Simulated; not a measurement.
# NaSi$_{8}$C$_{8}$ (charge +1): nudged elastic band

- system: NaSi$_{8}$C$_{8}$ (defect cell, 17 atoms in the cell, total charge +1)
- method: DFT PBE-D3(BJ), scalar-relativistic, plane waves, PAW, PAW set soft_1, no spin polarisation

The structure derives from an entry of the Crystallography Open Database. The run did not end well. One setting was made poor on purpose. It belongs to a series of runs on one base structure; here: an input spoilt on purpose. Figures and captions count atoms from 1; the log counts them from 0 in places.

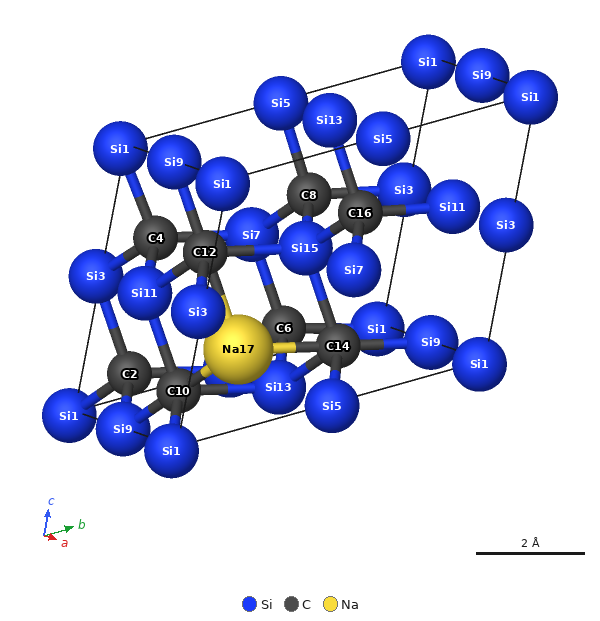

Figure 1. The starting structure (ball-and-stick view of the cell of the calculation, seen slightly off an axis; atoms are numbered from 1 in the order of the input). Near neighbours in the crystal (not all of them lie inside the picture): Si has 4 C at 1.82 to 1.96 Å; C has 1 Na at 1.95 Å and 4 Si at 1.82 to 1.96 Å; C has 4 Si at 1.83 to 1.88 Å; Na has 4 C at 1.95 Å.

**The input**
```yaml
crystal:
  lattice:
    - [0.0, 4.348, 4.348]
    - [4.348, 0.0, 4.348]
    - [4.348, 4.348, 0.0]
  atoms:
    - { symbol: Si, position: [0.01495161, -0.02159306, -0.00704931] }
    - { symbol: C, position: [0.142783, 0.10949353, 0.12428799] }
    - { symbol: Si, position: [0.01494609, -0.02158346, 0.51452912] }
    - { symbol: C, position: [0.12878923, 0.1152702, 0.62839262] }
    - { symbol: Si, position: [0.01494294, 0.49950754, -0.00679152] }
    - { symbol: C, position: [0.12894834, 0.61382605, 0.1295453] }
    - { symbol: Si, position: [0.00408935, 0.489415, 0.5036866] }
    - { symbol: C, position: [0.1289567, 0.61383503, 0.6285445] }
    - { symbol: Si, position: [0.50431516, -0.01130632, 0.00390738] }
    - { symbol: C, position: [0.62470049, 0.10944179, 0.12429153] }
    - { symbol: Si, position: [0.49334786, -0.02158391, 0.51454222] }
    - { symbol: C, position: [0.62470198, 0.10948188, 0.64238014] }
    - { symbol: Si, position: [0.49359767, 0.49949714, -0.0068142] }
    - { symbol: C, position: [0.62484604, 0.62709174, 0.12444268] }
    - { symbol: Si, position: [0.49361765, 0.49949822, 0.51454803] }
    - { symbol: C, position: [0.62994718, 0.61383244, 0.62853925] }
    - { symbol: Na, position: [0.75434373, 0.23856667, 0.25394576] }
total_charge: 1
basis:
  ecutwfc: 420.0
kpoints:
  mp_grid: { grid: [2, 2, 2] }
hamiltonian:
  xc: pbe
  dispersion: d3bj
  pseudopotentials: { kind: paw, paw: { folder: soft_1 } }
scf:
  occupations: { method: gaussian, width: 0.02 }
  lower_state_search: "off"
  max_iter: 2
neb:
  images: 5
  f_tol: 0.05
  initial_path: linear
  max_iterations: 8
  spring: { min: 2.0, max: 10.0 }
  final_atoms:
    - { symbol: Si, position: [-0.02187556, 0.01399078, -0.00673683] }
    - { symbol: C, position: [0.10928344, 0.14175919, 0.12451361] }
    - { symbol: Si, position: [-0.02187275, 0.01398984, 0.5146912] }
    - { symbol: C, position: [0.11482845, 0.12793682, 0.62865319] }
    - { symbol: Si, position: [-0.01138724, 0.50336937, 0.00404255] }
    - { symbol: C, position: [0.10935815, 0.62379383, 0.12450017] }
    - { symbol: Si, position: [-0.02183707, 0.4925503, 0.51467872] }
    - { symbol: C, position: [0.10936599, 0.62379209, 0.6424133] }
    - { symbol: Si, position: [0.4993626, 0.01403505, -0.0066639] }
    - { symbol: C, position: [0.61353424, 0.12801404, 0.12981215] }
    - { symbol: Si, position: [0.48896761, 0.00322062, 0.50394202] }
    - { symbol: C, position: [0.61353713, 0.12801317, 0.6287093] }
    - { symbol: Si, position: [0.49936102, 0.49265384, -0.00665546] }
    - { symbol: C, position: [0.62703861, 0.62389982, 0.12456419] }
    - { symbol: Si, position: [0.49936144, 0.49265437, 0.51470895] }
    - { symbol: C, position: [0.61356837, 0.62909674, 0.62870272] }
    - { symbol: Na, position: [1.23863776, -0.24663004, 0.25402961] }
  order_check: true
```

Run on 1 thread of Intel Xeon (Sapphire Rapids), 64 GiB of memory available, shared host.

Launched with:
```bash
dft run input.yaml --threads 1 --pin off --max-ram 3072MiB --backend cpu --events-out ev --progress --plain --runs-dir out
```

**The program's output**
```
Warning: neb: disabling space-group detection — the band's intermediate images generally break the endpoint symmetry, so no spatial operation reduces the k-mesh or symmetrises the density, except that a semilocal band can use its path's symmetry ahead of convergence; time reversal is kept, so that k and −k are solved as one point where they differ and the mesh holds both, and exact exchange and, on two spinor components, a DFT+U term hold to it where the run has them: on two components no moment then forms, and a state that bears one, which a typed moment (crystal.atoms[].spin; refused beside efield: under a hybrid functional) reaches, can lie lower, under hf by electronvolts; crystal.symmetry.detect: false (a key that needs symmetry detection or time reversal refuses this as the deck is read) with time_reversal: false beside it drops time reversal too
Engine: dft, x86_64-unknown-linux-gnu
Pseudopotentials: kind: paw
Pseudopotential: Si, paw, valence charge 4, recommended cutoff 420 eV (normal), [file]
Pseudopotential: C, paw, valence charge 4, recommended cutoff 420 eV (normal), [file]
Pseudopotential: Na, paw, valence charge 9, recommended cutoff 420 eV (normal), [file]
Functional definition: PBE
  parameter kappa = 0.804
  parameter beta = 0.06672455060314922
  exchange = pbe_x(kappa = kappa, mu = beta*pi^2/3)
  correlation = pbe_c(beta = beta)
NEB image 0
Crystal: 17 atoms, lattice volume = 164.399 Å³
Basis set: ecut = 420 eV, 3215 PW (Γ), exchange–correlation on 90×90×90 points (8 copies of the dense FFT grid, shifted against one another)
Bands: 53, of which v1, the nominal top of the filled ones, is band 36 counted from 1 (35 counted from 0)
Symmetry: 1 space group operations
k-points: 8
Non-local potential: Si, projectors of the file, l = 0: 2, l = 1: 2, l = 2: 1
Non-local potential: C, projectors of the file, l = 0: 2, l = 1: 2, l = 2: 1
Non-local potential: Na, projectors of the file, l = 0: 3, l = 1: 2, l = 2: 1
PAW form: soft (Blöchl's): semilocal exchange-correlation on the pseudo side does not see the compensation charge
PAW one-centre angular grid: Si, 110 points (default); XC on 64 Gauss nodes
PAW one-centre angular grid: C, 110 points (default); XC on 64 Gauss nodes
PAW one-centre angular grid: Na, 110 points (default); XC on 64 Gauss nodes
Initial density: superposition of atomic densities (chi_scale 0.1, normalization cell, long waves kept (reshape's long-wave potential 0.03 eV rms))
Initial wavefunctions: pseudopotential atomic-orbital guess
Functional: x = pbe(κ = 0.804, μ = 0.2195149727645171), c = pbe(β = 0.06672455060314922)
SCF iter   1: F=—  HF=-8608.511512 eV  |F-HF|=—  |Δ(HF+E_count)|=         —  Δρ=1.54e-1  dr2=4.88e1  ethr=3.10e-3  ⟨swp⟩=1.0  Hψ=2522  notcnv=0
preconditioner: auto → Resta (q_TF=auto, 2.378 Å⁻¹)  ε∞=4.2  [insulator: Δε(μ)=3.191 eV  Ē_g=12.899 eV  σ=0.020 eV  W_gap=1.00  n_scr=26 (ndim 8)  ℏωp=23.2 eV  f_vac=0.000  D(μ)=0.00/eV (n_scr^D=0)  ε∞_Penn≈4.2]
SCF iter   2: F=—  HF=-8593.808039 eV  |F-HF|=—  |Δ(HF+E_count)|=    1.47e1  Δρ=5.37e-2  dr2=5.50e0  ethr=3.10e-3  ⟨swp⟩=1.0  Hψ=1534  notcnv=0
Error: did not converge after 2 iterations: dr2 = 5.50e0 (threshold 1.00e-7), under the density mixer `msr1`, which `scf.mixing.algorithm: auto` chose by the deck's other keys (type `scf.mixing.algorithm: msr1` to keep it); raise `scf.max_iter`, which need not help a stalled SCF, or adjust the mixing (`scf.mixing`) or, under a smearing, its width (`scf.occupations.width`, in either direction: another width is another result); this run sums exchange and correlation on more points than the dense box has (`basis.xc_grid`), where a deck that converges on the dense box may not converge: try another level (where the key is left out runs that use forces, runs that use the stress, dielectric runs by a finite field, finite-displacement phonons, runs of phonons.displacement_patterns under a GGA or a meta-GGA, phonons by method: dfpt, dielectric runs by the response, runs on support functions, runs on PAW files under a meta-GGA or a hybrid on one, runs at kind: all_electron or under a hybrid on a GGA, runs under a text's formulas of a gradient, and runs on PAW files that evaluate rPW86 or Becke's exchange or LYP's correlation can take a finer level, which can go by the root key accuracy; a number is taken as typed), or, where it is served, `1`, the dense box, on which forces and the stress change with where the atoms sit on the grid; a lower level also moves a field's Born charges, by the response (dielectric, § Limitations, in the input reference) or by a finite field; under a meta-GGA, try another mixer (`scf.mixing.algorithm: anderson` or `broyden`); mind that the stability of the state on which such a run converges can go unchecked at the default of `scf.lower_state_search`; see `basis.xc_grid`, Limitations — the other mixer that `auto` picks from is left to try (`scf.mixing.algorithm: broyden`); it can need more iterations, either can converge an SCF that the other leaves open, and the two can end on different states; the input reference at `scf.mixing.algorithm` says more, and from which start to try it
```

**What the run reported**

```tsv
quantity	value
outcome	not converged
wall time	1.6 s
peak memory	0.46 GiB
```

**What went wrong**

The run did not converge: “did not converge after 2 iterations: dr2 = 5.50e0 (threshold 1.00e-7), under the density mixer `msr1`, which `scf.mixing.algorithm: auto` chose by the deck's other keys (type `scf.mixing.algorithm: msr1` to keep it) …” Its last values aren't those of a finished run. A deliberately poor setting: bad input.
